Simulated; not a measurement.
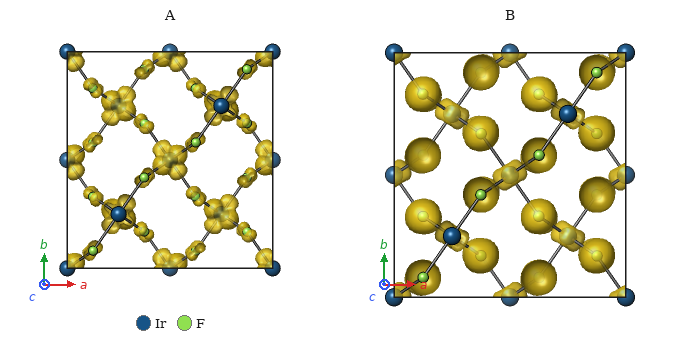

IrF$_{4}$: densities of the states in two energy windows, as isosurfaces (each at a level of its own) in the conventional cell.

Space group Fdd2; not relaxed (largest force 0.4 eV/Å); the calculation finds a residual pressure of about −2 GPa at this fixed cell; spin-polarised. It comes out metallic at this level (no Hubbard term), which in such compounds can be an artefact. Net moment 2.0 μB in the 10-atom cell of the calculation; not all magnetic orders were tried. Spin-orbit coupling, left out here, splits and shifts the levels of such heavy elements, by tenths of an eV up to several eV. The cell comes from a database of computed structures, not from a measurement.

Computed with DFT PBEsol, scalar-relativistic, plane waves, PAW.

In a PAW calculation such maps are meaningful between the atoms, not at the nuclei.

**The windows, about the Fermi level, are −7.8 to −2.7 eV and +1.4 to +3.6 eV. Which panel shows which?**

Panel A: +1.4 to +3.6 eV, a separate group of bands, mainly Ir 5d (60 %) and F 2p (35 %).
Panel B: −7.8 to −2.7 eV, a separate group of bands, mainly F 2p (85 %) and Ir 5d (15 %).
The characters are Löwdin shares on a minimal set of atomic orbitals.

Of two timed runs behind this (inputs of 10 atoms), the shorter took 59 s of wall time and the longer 2.9 min, on 2 threads of Arm Neoverse N1. Launch command: `dft run input.yaml --threads 2 --pin off --max-ram 4096MiB --backend cpu --events-out ev --progress --plain --runs-dir out`. The hosts were shared with other jobs. The program was a development build.
